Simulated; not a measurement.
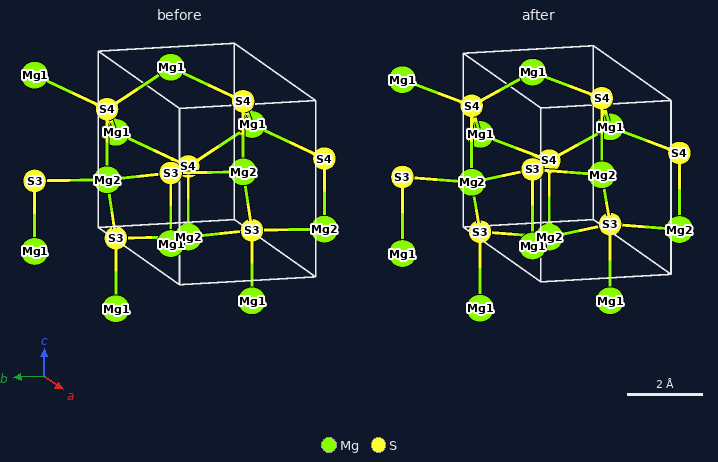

Left: a symmetric starting cell of MgS (made from another compound by putting S in place of O). Right: the same structure after one change, at the same scale. The picture is a ball-and-stick view of the cell of the calculation, repeated 2 × 2 × 1 with one cell outlined, seen from a free direction.

The calculation used an electronic-structure code, DFT PBE, scalar-relativistic, plane waves, PAW. Settings: plane-wave cutoff 420 eV; k-point mesh 9 × 9 × 4; occupations gaussian; smearing width 0.02 eV; no spin polarisation.

Which change leads from the left to the right?

Answer. The cell is strained by −1.4 % along c and −4.4 % across it (volume −9.9 %) and atoms are displaced by 0.11 Å relative to the cell: Mg2 0.11 Å along −c, S4 0.11 Å along +c. No relaxation follows. The starting cell wasn't computed here and needn't be at equilibrium, so the pressure needn't be due to the change alone.

And its effect?

Answer. The pressure is 63.2 GPa (not all of it need come from the change, since the unchanged cell can be under pressure at this level too). The principal stresses (compression positive) are 24.6 GPa along c and 82.5 GPa across it. The largest forces, 1.5 eV/Å, act on Mg1, Mg2, S3 and S4; on S3 it points along −c. The forces point straight back along the displacements (cosine −1.00). Near-neighbour distances before and after: Mg–S 2.220 → 2.409 Å, Mg–S 2.196 → 2.058 Å. The space group stays P6_3mc (No. 186).

Cost: the PBE single point behind this (4 atoms in its input) took 5.2 s on one thread (processor not recorded). Launch command: `dft run input.yaml --threads 1 --pin off --max-ram 1331MiB --backend cpu --events-out ev --progress --plain --runs-dir out`. The program was a development build.
